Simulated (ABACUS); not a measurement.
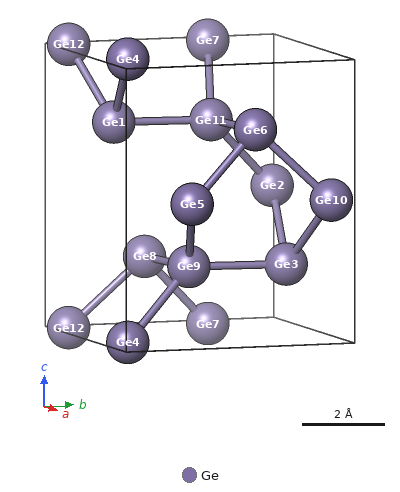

Figure 1. The structure as given in the input (ball-and-stick view of the cell of the calculation, seen slightly off an axis; atoms are numbered from 1 in the order of the input). An atom can appear more than once, as a periodic image. Near neighbours in the periodic cell (some may lie outside the picture): Ge has 4 Ge at 2.44 to 2.55 Å.

Ge: band-structure run (part 1 of 3)

Ge (12 atoms in the cell), computed with Kohn-Sham DFT of a periodic cell, LDA, PseudoDojo NC SR 0.4.1 LDA stringent, no spin polarisation (ABACUS 3.10.1).

The structure derives from an entry of the Crystallography Open Database.

Output:
```
ABACUS v3.10.1

               Atomic-orbital Based Ab-initio Computation at UStc

 ------------------------------------------------------------------------------------

 READING GENERAL INFORMATION
                           global_out_dir = OUT.Ge/
                           global_in_card = INPUT
                               pseudo_dir = ./
                              orbital_dir =
                                    DSIZE = 4
                                    GSIZE = 1

 READING UNITCELL INFORMATION
                                    ntype = 1
                  lattice constant (Bohr) = 1.88973
              lattice constant (Angstrom) = 1

 READING ATOM TYPE 1
                               atom label = Ge
                      L=0, number of zeta = 1
                      L=1, number of zeta = 1
                      L=2, number of zeta = 1
             number of atom for this type = 12

                        TOTAL ATOM NUMBER = 12
DIRECT COORDINATES
    atom                   x                   y                   z     mag                  vx                  vy                  vz
taud_Ge1            0.3750000000        0.1667000000        0.7500000000  0.0000        0.0000000000        0.0000000000        0.0000000000
taud_Ge2            0.3333000000        0.8750000000        0.5000000000  0.0000        0.0000000000        0.0000000000        0.0000000000
taud_Ge3            0.6250000000        0.8333000000        0.2500000000  0.0000        0.0000000000        0.0000000000        0.0000000000
taud_Ge4            0.6667000000        0.1250000000        0.0000000000  0.0000        0.0000000000        0.0000000000        0.0000000000
taud_Ge5            0.8750000000        0.3333000000        0.5000000000  0.0000        0.0000000000        0.0000000000        0.0000000000
taud_Ge6            0.8333000000        0.6250000000        0.7500000000  0.0000        0.0000000000        0.0000000000        0.0000000000
taud_Ge7            0.1250000000        0.6667000000        0.0000000000  0.0000        0.0000000000        0.0000000000        0.0000000000
taud_Ge8            0.1667000000        0.3750000000        0.2500000000  0.0000        0.0000000000        0.0000000000        0.0000000000
taud_Ge9            0.5750000000        0.4250000000        0.2500000000  0.0000        0.0000000000        0.0000000000        0.0000000000
taud_Ge10           0.9250000000        0.9250000000        0.5000000000  0.0000        0.0000000000        0.0000000000        0.0000000000
taud_Ge11           0.4250000000        0.5750000000        0.7500000000  0.0000        0.0000000000        0.0000000000        0.0000000000
taud_Ge12           0.0750000000        0.0750000000        0.0000000000  0.0000        0.0000000000        0.0000000000        0.0000000000

                          Volume (Bohr^3) = 1656.39
                             Volume (A^3) = 245.451

 Lattice vectors: (Cartesian coordinate: in unit of a_0)
                +5.93                  +0                  +0
                   +0               +5.93                  +0
                   +0                  +0               +6.98
 Reciprocal vectors: (Cartesian coordinate: in unit of 2 pi/a_0)
            +0.168634                  -0                  +0
                   -0           +0.168634                  -0
                   +0                  -0           +0.143266
 The esolver type has been set to : ksdft_pw

                PAO radial cut off (Bohr) = 7

 Read in pseudopotential file is Ge.upf
                     pseudopotential type = NC
          exchange-correlation functional = SLA PW NOGXNOGC
                 nonlocal core correction = 1
                        valence electrons = 22
                                     lmax = 2
                           number of zeta = 5
                     number of projectors = 6
                           L of projector = 0
                           L of projector = 0
                           L of projector = 1
                           L of projector = 1
                           L of projector = 2
                           L of projector = 2
 XC functional updated to : pz
          exchange-correlation functional = PZ
     initial pseudo atomic orbital number = 156

 SETUP THE ELECTRONS NUMBER
            electron number of element Ge = 22
      total electron number of element Ge = 264
            AUTOSET number of electrons:  = 264
                           occupied bands = 132
                                   NBANDS = 165
                                   NLOCAL = 108

%%%%%%%%%%%%%%%%%%%%%%%%%%%%%%%%%%%%%%%%%%%%%%%%%%%%%%%%%%%%%%%%%%%%%%%%%%%%%%%%%%%%%%%%%%%%%%%%%%%%%%%%%%
 Warning: the number of valence electrons in pseudopotential > 4 for Ge: [Ar] 3d10 4s2 4p2
 Pseudopotentials with additional electrons can yield (more) accurate outcomes, but may be less efficient.
 If you're confident that your chosen pseudopotential is appropriate, you can safely ignore this warning.
%%%%%%%%%%%%%%%%%%%%%%%%%%%%%%%%%%%%%%%%%%%%%%%%%%%%%%%%%%%%%%%%%%%%%%%%%%%%%%%%%%%%%%%%%%%%%%%%%%%%%%%%%%

 SETUP THE PLANE WAVE BASIS
 energy cutoff for charge/potential (unit:Ry) = 496
            fft grid for charge/potential = [ 80, 80, 96 ]
                        fft grid division = [ 1, 1, 1 ]
        big fft grid for charge/potential = [ 80, 80, 96 ]
                                     nbxx = 614400
                                     nrxx = 614400

 SETUP PLANE WAVES FOR CHARGE/POTENTIAL
                    number of plane waves = 308969
                         number of sticks = 4957

 PARALLEL PW FOR CHARGE/POTENTIAL
     PROC   COLUMNS(POT)             PW
        1           4957         308969
 --------------- sum -------------------
        1           4957         308969
                            number of |g| = 16263
                                  max |g| = 44.866
                                  min |g| = 0

----------- Double Check Mixing Parameters Begin ------------
mixing_type: broyden
mixing_beta: 0.7
mixing_gg0: 1
mixing_gg0_min: 0.1
mixing_ndim: 8
----------- Double Check Mixing Parameters End ------------

 LATTICE VECTORS: (CARTESIAN COORDINATE: IN UNIT OF A0)
                +5.93                  +0                  +0
                   +0               +5.93                  +0
                   +0                  +0               +6.98
                       right hand lattice = 1
                                   NORM_A = 5.93
                                   NORM_B = 5.93
                                   NORM_C = 6.98
                           ALPHA (DEGREE) = 90
                           BETA  (DEGREE) = 90
                           GAMMA (DEGREE) = 90

 The lattice vectors have been changed (STRU_SIMPLE.cif)

(for optimal symmetric configuration:)
                             BRAVAIS TYPE = 5
                     BRAVAIS LATTICE NAME = 05. Tetrogonal P (simple)
                                    ibrav = 5
                                    IBRAV = 5
                                  BRAVAIS = SIMPLE TETROGONAL CELL
                       LATTICE CONSTANT A = 5.93
                                C/A RATIO = 1.17707
Original cell was already a primitive cell.
                        ROTATION MATRICES = 16
              PURE POINT GROUP OPERATIONS = 2
                   SPACE GROUP OPERATIONS = 8
                                       C2 = 1
                                       C3 = 0
                                       C4 = 0
                                       C6 = 0
                                       S1 = 0
                                       S3 = 0
                                       S4 = 0
                                       S6 = 0
                              POINT GROUP = C_2
                                       C2 = 5
                                       C3 = 0
                                       C4 = 2
                                       C6 = 0
                                       S1 = 0
                                       S3 = 0
                                       S4 = 0
                                       S6 = 0
               POINT GROUP IN SPACE GROUP = D_4

 SETUP K-POINTS
                                    nspin = 1
                   Input type of k points = Monkhorst-Pack(Gamma)
                                   nkstot = 48
                       right hand lattice = 1
(for reciprocal lattice: )
                             BRAVAIS TYPE = 5
                     BRAVAIS LATTICE NAME = 05. Tetrogonal P (simple)
                                    ibrav = 5
                       right hand lattice = 1
(for k-lattice: )
                             BRAVAIS TYPE = 5
                     BRAVAIS LATTICE NAME = 05. Tetrogonal P (simple)
                                    ibrav = 5
                       right hand lattice = 1
                        ROTATION MATRICES = 16
                               nkstot_ibz = 12
K-POINTS REDUCTION ACCORDING TO SYMMETRY
     IBZ    DIRECT_X    DIRECT_Y    DIRECT_Z  WEIGHT  ibz2bz
       1  0.00000000  0.00000000  0.00000000  0.0208       0
       2  0.25000000  0.00000000  0.00000000  0.0833       1
       3  0.50000000  0.00000000  0.00000000  0.0417       2
       4  0.25000000  0.25000000  0.00000000  0.0833       5
       5  0.50000000  0.25000000  0.00000000  0.0833       6
       6  0.50000000  0.50000000  0.00000000  0.0208      10
       7  0.00000000  0.00000000  0.33333333  0.0417      16
       8  0.25000000  0.00000000  0.33333333  0.1667      17
       9  0.50000000  0.00000000  0.33333333  0.0833      18
      10  0.25000000  0.25000000  0.33333333  0.1667      21
      11  0.50000000  0.25000000  0.33333333  0.1667      22
      12  0.50000000  0.50000000  0.33333333  0.0417      26

                               nkstot now = 12
[... K-POINTS DIRECT COORDINATES: 12 rows ...]

           k-point number in this process = 3
       minimum distributed K point number = 3
[... stars of the k points ...]

[... K-POINTS CARTESIAN COORDINATES: 3 rows ...]

[... K-POINTS DIRECT COORDINATES: 3 rows ...]

 SETUP PLANE WAVES FOR WAVE FUNCTIONS
     energy cutoff for wavefunc (unit:Ry) = 124
              fft grid for wave functions = [ 80, 80, 96 ]
                    number of plane waves = 41703
                         number of sticks = 1305

 PARALLEL PW FOR WAVE FUNCTIONS
     PROC   COLUMNS(POT)             PW
        1           1305          41703
 --------------- sum -------------------
        1           1305          41703

 SETUP NONLOCAL PSEUDOPOTENTIALS IN PLANE WAVE BASIS
 Ge non-local projectors:
 projector 1 L=0
 projector 2 L=0
 projector 3 L=1
 projector 4 L=1
 projector 5 L=2
 projector 6 L=2
      TOTAL NUMBER OF NONLOCAL PROJECTORS = 216

 Init Non-Local PseudoPotential table :
 Init Non-Local-Pseudopotential done.

                                     npwx = 38616

 Make real space PAO into reciprocal space.
       max mesh points in Pseudopotential = 701
     dq(describe PAO in reciprocal space) = 0.01
                                    max q = 1341

 number of pseudo atomic orbitals for Ge is 5
WARNING: norm of atomic wavefunction # 4 of atomic type Ge is 0.999925, renormalized
WARNING: norm of atomic wavefunction # 5 of atomic type Ge is 0.995752, renormalized

 -------------------------------------------
 SELF-CONSISTENT
 -------------------------------------------

                                 init_chg = atomic

 PW ALGORITHM --------------- ION=   1  ELEC=   1--------------------------------

 Notice: Threshold on eigenvalues was too large.
 hsover_error=2.64 > DRHO=0.160471
 Origin diag ethr = 0.01
 New diag ethr = 6.07846e-05

 Density error is 0.164550295082
                          Error Threshold = 6.07845520605e-05
----------------------------------------------------------
     Energy           Rydberg                 eV
----------------------------------------------------------
 E_KohnSham     -6706.5762764028     -91247.6514307015
 E_Harris       -6719.5497664511     -91424.1648183040
 E_Fermi        0.8303179368         11.2970550916
----------------------------------------------------------

 PW ALGORITHM --------------- ION=   1  ELEC=   2--------------------------------

 Density error is 0.0123161727413
                          Error Threshold = 6.23296572282e-05
----------------------------------------------------------
     Energy           Rydberg                 eV
----------------------------------------------------------
 E_KohnSham     -6706.5885307928     -91247.8181602302
 E_Harris       -6702.5671889096     -91193.1049970123
 E_Fermi        0.8316819898         11.3156139858
----------------------------------------------------------

 PW ALGORITHM --------------- ION=   1  ELEC=   3--------------------------------

 Density error is 0.000667939810618
                          Error Threshold = 4.66521694745e-06
----------------------------------------------------------
     Energy           Rydberg                 eV
----------------------------------------------------------
 E_KohnSham     -6706.5895579534     -91247.8321354677
 E_Harris       -6707.6573400679     -91262.3600564469
 E_Fermi        0.8344120144         11.3527578760
----------------------------------------------------------

 PW ALGORITHM --------------- ION=   1  ELEC=   4--------------------------------

 Density error is 9.02787920938e-06
                          Error Threshold = 2.53007504022e-07
----------------------------------------------------------
     Energy           Rydberg                 eV
----------------------------------------------------------
 E_KohnSham     -6706.5896515391     -91247.8334087664
 E_Harris       -6706.6550801506     -91248.7236106955
 E_Fermi        0.8345449128         11.3545660514
----------------------------------------------------------

 PW ALGORITHM --------------- ION=   1  ELEC=   5--------------------------------

 Density error is 1.48540023448e-06
                          Error Threshold = 3.41965121567e-09
----------------------------------------------------------
     Energy           Rydberg                 eV
```

Time and hardware: the LDA band structure behind this (12 atoms in its input) needed 12 min of wall time on 4 MPI ranks of Intel Xeon Platinum 8259CL (Skylake/Cascade Lake). The host was shared, so the time is rough.
